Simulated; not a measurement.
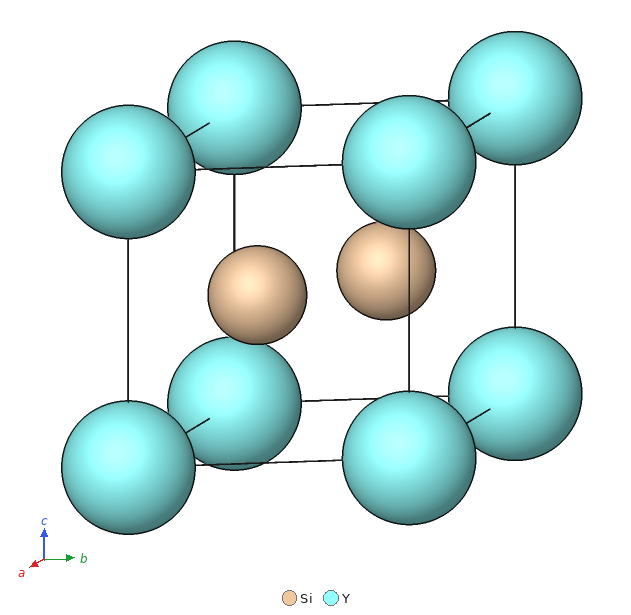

Spheres-only representation of a periodic structure, projected slightly off an axis. The conventional unit cell is outlined; an atom on or near a face, edge or corner is repeated at each equivalent position. Cell: a = 3.868 Å, b = 3.868 Å, c = 4.159 Å, α = 90.00°, β = 90.00°, γ = 120.00°.

- It has the composition YSi2.
- The structure has P6/mmm (No. 191) symmetry and a primitive hexagonal lattice.
- Prototype: AlB₂ type.
- Content of the cell: 1 Y, 2 Si (Z = 1).
- Each Si has six Y and three Si (about 3.1 Å to Y, 2.2 Å to Si). Y is coordinated by twelve Si at about 3.1 Å.

About the cell: it is a structure as deposited in the Crystallography Open Database, scaled to 101.4 % of the listed volume, and it is unrelaxed. It went into a calculation with the program.

At this level of theory the cell isn't at rest (compressed, at 9 GPa), so its distances can differ from those at equilibrium, the more so the softer the solid.

Run time: the run behind this (3 atoms in its input) took 16 s on one thread (processor not recorded). The program was a development build.
